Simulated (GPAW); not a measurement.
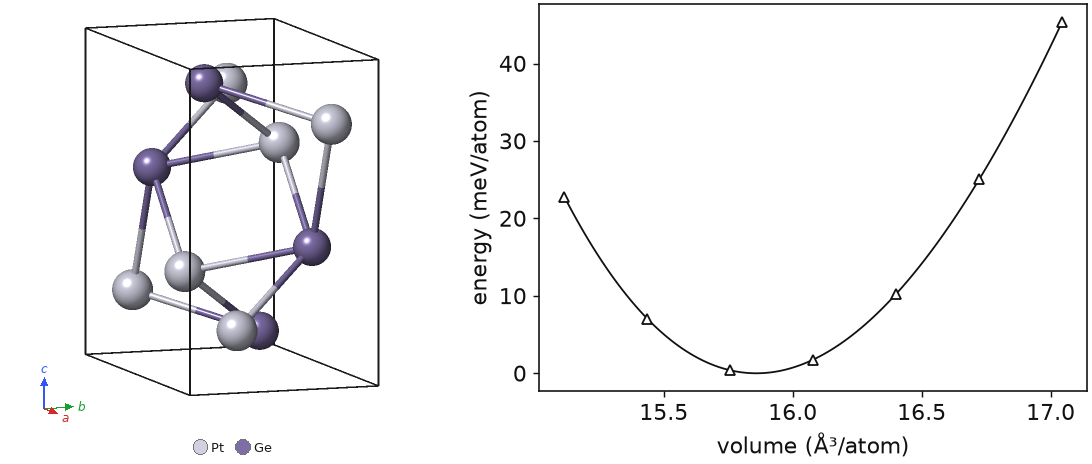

The plot gives the computed energy against volume for GePt, space group Pnma (No. 62). The conventional cell is drawn beside the plot.

Cell as given: a = 5.719 Å, b = 3.697 Å, c = 6.084 Å, α = 90.00°, β = 90.00°, γ = 90.00°; 8 atoms.

Method: PAW DFT in plane waves, on a grid or in atomic orbitals, no spin polarisation; energies at scaled volumes of the given cell, shape and fractions fixed, counted from the fit's minimum, third-order Birch-Murnaghan fit (GPAW 26.7.0). Level: LDA.

k mesh 3×5×3; occupations Fermi–Dirac; smearing width 0.05 eV; potentials GPAW PAW data sets (gpaw data 1.2.1); wave cutoff 600 eV; program settings basis pw.

This calculation gives: equilibrium volume 15.86 Å³/atom and bulk modulus 190 GPa.

Now the level changes from LDA to PBE. Predict the effect.

The equilibrium volume rises from 15.86 to 16.87 Å³/atom (+6.4 %) and the bulk modulus falls from 190 to 156 GPa (−18 %). As usual, the local density approximation binds more tightly than this gradient-corrected functional.

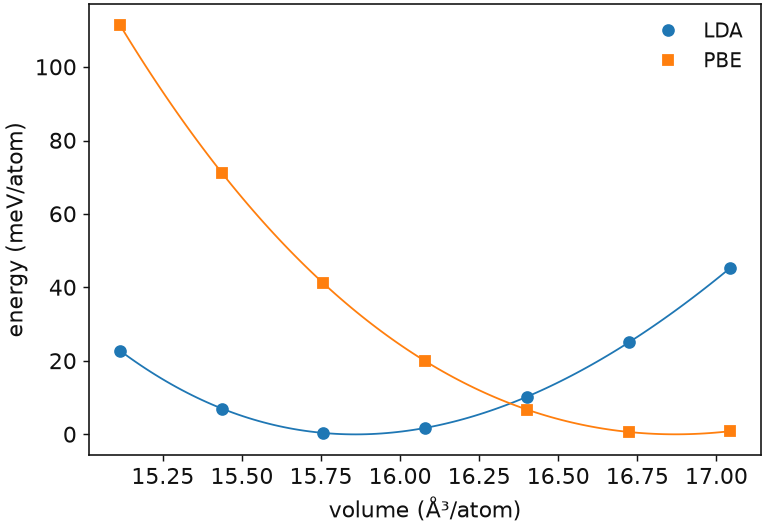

The two results together.

For both, limits of the calculation: spin-orbit coupling left out, heavy elements; the atomic fractions, and in a volume scan the shape, are frozen while scaling, which makes layered, chain and framework solids too stiff.

V0 and the bulk modulus come from third-order Birch–Murnaghan fits.

Wall times with 8 atoms in the input: LDA equation of state, 18 min on one thread of Arm Neoverse V2; PBE equation of state, 20 min on one thread of Arm Neoverse V1. The times give a sense of scale, and aren't a controlled comparison. The hosts were shared, so the times are rough.
